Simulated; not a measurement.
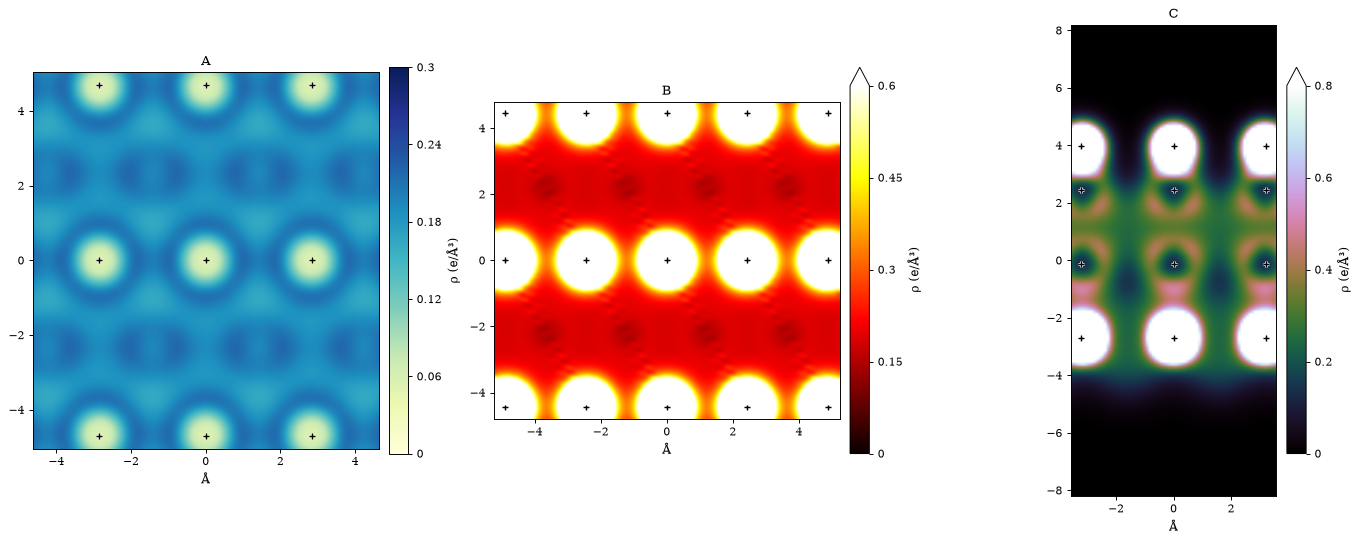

The valence electron density of 3 systems, each on a plane through atoms (crosses mark nuclei in the plane).

Computed with an electronic-structure code, DFT PBE, scalar-relativistic, plane waves, PAW.

System 1: Si4W2O (slab), the (010) plane of the calculation cell, a cut from vacuum to vacuum. A point of a scan over the structure, not its minimum; not relaxed (largest force 0.9 eV/Å); PAW files of the earlier set (soft_1).

```yaml
crystal:
  lattice:
    - [3.22929, 0.00000, 0.00000]
    - [0.00000, 3.22929, 0.00000]
    - [0.00000, 0.00000, 21.93730]
  atoms:
    - { symbol: Si, position: [0.00000, 0.00000, 0.18234] }
    - { symbol: W, position: [0.50000, 0.50000, 0.24166] }
    - { symbol: Si, position: [0.00000, 0.00000, 0.30099] }
    - { symbol: Si, position: [0.50000, 0.50000, 0.35901] }
    - { symbol: W, position: [0.00000, 0.00000, 0.41784] }
    - { symbol: Si, position: [0.50000, 0.50000, 0.47578] }
    - { symbol: O, position: [0.50000, 0.50000, 0.54655] }
```

System 2: Al2Cu, the (11̄0) plane of the conventional cell. Space group I4/mcm; a point of a scan over the structure, not its minimum; computed pressure about −6 GPa in this cell; computed without spin polarisation; PAW files of the earlier set (soft_1).

```yaml
crystal:
  lattice:
    - [6.29440, 0.00000, 0.00000]
    - [0.00000, 6.29440, 0.00000]
    - [0.00000, 0.00000, 4.88256]
  atoms:
    - { symbol: Al, position: [0.15872, 0.65872, 0.00000] }
    - { symbol: Al, position: [0.65872, 0.15872, 0.50000] }
    - { symbol: Al, position: [0.34128, 0.15872, 0.00000] }
    - { symbol: Al, position: [0.84128, 0.65872, 0.50000] }
    - { symbol: Al, position: [0.84128, 0.34128, 0.00000] }
    - { symbol: Al, position: [0.34128, 0.84128, 0.50000] }
    - { symbol: Al, position: [0.15872, 0.34128, 0.50000] }
    - { symbol: Al, position: [0.65872, 0.84128, 0.00000] }
    - { symbol: Cu, position: [0.00000, 0.00000, 0.25000] }
    - { symbol: Cu, position: [0.50000, 0.50000, 0.75000] }
    - { symbol: Cu, position: [0.00000, 0.00000, 0.75000] }
    - { symbol: Cu, position: [0.50000, 0.50000, 0.25000] }
```

System 3: Al, the (100) plane of the conventional cell. Space group P6₃/mmc; a cell that goes back to a database of computed crystals (as listed there, or changed since), not necessarily the ambient phase; PAW files of the earlier set (soft_1).

```cif
data_structure
_symmetry_space_group_name_H-M 'P 1'
_symmetry_Int_Tables_number 1
_cell_length_a 2.8535
_cell_length_b 2.8535
_cell_length_c 9.3815
_cell_angle_alpha 90.000
_cell_angle_beta 90.000
_cell_angle_gamma 120.000
_cell_volume 66.16
loop_
_atom_site_label
_atom_site_type_symbol
_atom_site_fract_x
_atom_site_fract_y
_atom_site_fract_z
_atom_site_occupancy
Al1 Al 0.00000 0.00000 0.00000 1
Al2 Al 0.33333 0.66667 0.25000 1
Al3 Al 0.00000 0.00000 0.50000 1
Al4 Al 0.66667 0.33333 0.75000 1
```

### Which map belongs to which system?

Panel A is system 3, Al: the plane holds Al. Al–Al (2.85 Å): the density is about 0.2 e/Å³ at the midpoint. Panel B is system 2, Al2Cu: the plane holds Cu. Cu–Cu (2.44 Å): the density is about 0.34 e/Å³ at the midpoint. Panel C is system 1, Si4W2O: the plane holds W, Si and O. Si–O (1.55 Å): ρ at the midpoint is about 1.4 e/Å³.

Wall time of the runs: PBE single point (6 atoms), 4.7 s on 4 threads of Intel Xeon 6975P-C (Granite Rapids); PBE cell relaxation (4 atoms), 71 s on one thread of Arm Neoverse N1; PBE relaxation (7 atoms), 2.1 min on one thread of Arm Neoverse N1. Launch command of the longest: `dft run input.yaml --threads 1 --pin off --max-ram 3072MiB --backend cpu --events-out ev --progress --plain --runs-dir out`. Each time covers all that its run computed. The hosts were shared, so the times are rough. The program was a development build.
